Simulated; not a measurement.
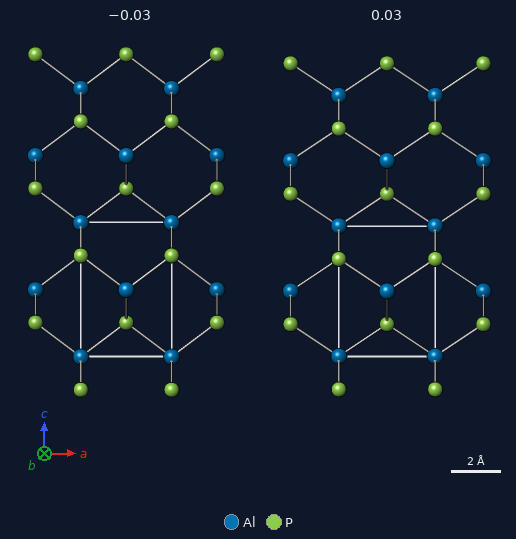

Solid AlP (set up in F-43m), under uniaxial strain along a (b, c and atoms relaxed), with energies (extrapolated to zero smearing) counted from the relaxed crystal, which is the row at zero; the cubic crystal is set up in a tetragonal cell with a = a(cubic)/√2 and c = a(cubic). The picture shows the first and the last member. Style: ball-and-stick. Shown: the cell of the calculation, repeated 1 × 1 × 2 with one cell outlined, along the b axis.

Computed with an electronic-structure code: DFT PBE, scalar-relativistic, plane waves, PAW. Settings: plane-wave cutoff 420 eV; k-point mesh 8 × 8 × 6; occupations gaussian; smearing width 0.02 eV; no spin polarisation; force threshold 0.008 eV/Å.

```json
{"strain": "−0.03", "energy (meV/atom)": "7.71", "a (Å)": "3.777", "b (Å)": "3.898", "c (Å)": "5.583", "band gap (eV)": "1.36"}
{"strain": "−0.02", "energy (meV/atom)": "?", "a (Å)": "?", "b (Å)": "?", "c (Å)": "?", "band gap (eV)": "?"}
{"strain": "−0.01", "energy (meV/atom)": "0.85", "a (Å)": "3.855", "b (Å)": "3.896", "c (Å)": "5.533", "band gap (eV)": "1.55"}
{"strain": "0.0", "energy (meV/atom)": "0.00", "a (Å)": "3.894", "b (Å)": "3.894", "c (Å)": "5.507", "band gap (eV)": "1.63"}
{"strain": "0.01", "energy (meV/atom)": "0.78", "a (Å)": "3.933", "b (Å)": "3.894", "c (Å)": "5.481", "band gap (eV)": "1.57"}
{"strain": "0.02", "energy (meV/atom)": "3.09", "a (Å)": "3.972", "b (Å)": "3.893", "c (Å)": "5.454", "band gap (eV)": "1.51"}
{"strain": "0.03", "energy (meV/atom)": "6.86", "a (Å)": "4.011", "b (Å)": "3.893", "c (Å)": "5.426", "band gap (eV)": "1.43"}
```

> Fill in the missing row.

A parabola through three neighbouring rows (−0.03, −0.01, 0.0) gives, with Lagrange weights, (0.3333)(7.71) + (1.0000)(0.85) + (−0.3333)(0.00) = 3.42 meV/atom. The calculation gives 3.39 meV/atom (a = 3.816 Å, b = 3.897 Å, c = 5.558 Å). The estimate is 0.03 meV/atom too high. For the gap a parabola through the rows −0.03, −0.01, 0.0 gives 1.46 eV, and the calculation 1.46 eV (semilocal gaps, lower than measured ones as a rule). From the first member to the last: Al–P 2.364 → 2.408 Å.

The whole series:

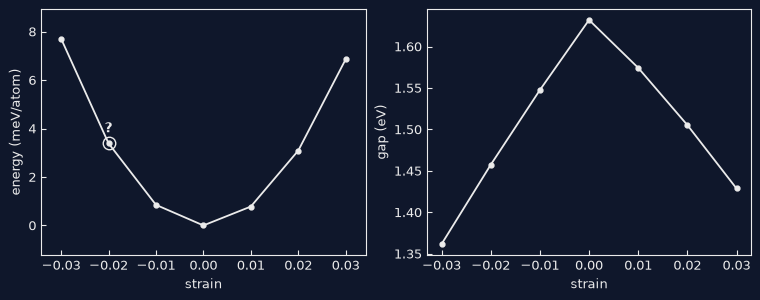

Wall times with 4 atoms in the input, where recorded: PBE single point, 5.3 s; PBE cell relaxation (6 runs), 40 to 52 s each. They ran on one thread of AMD EPYC 7R43 (Zen 3). Launch command: `dft run input.yaml --threads 1 --pin off --max-ram 2560MiB --backend cpu --events-out ev --progress --plain --runs-dir out`. This isn't a like-for-like benchmark. The hosts were shared with other jobs. The program was a development build.
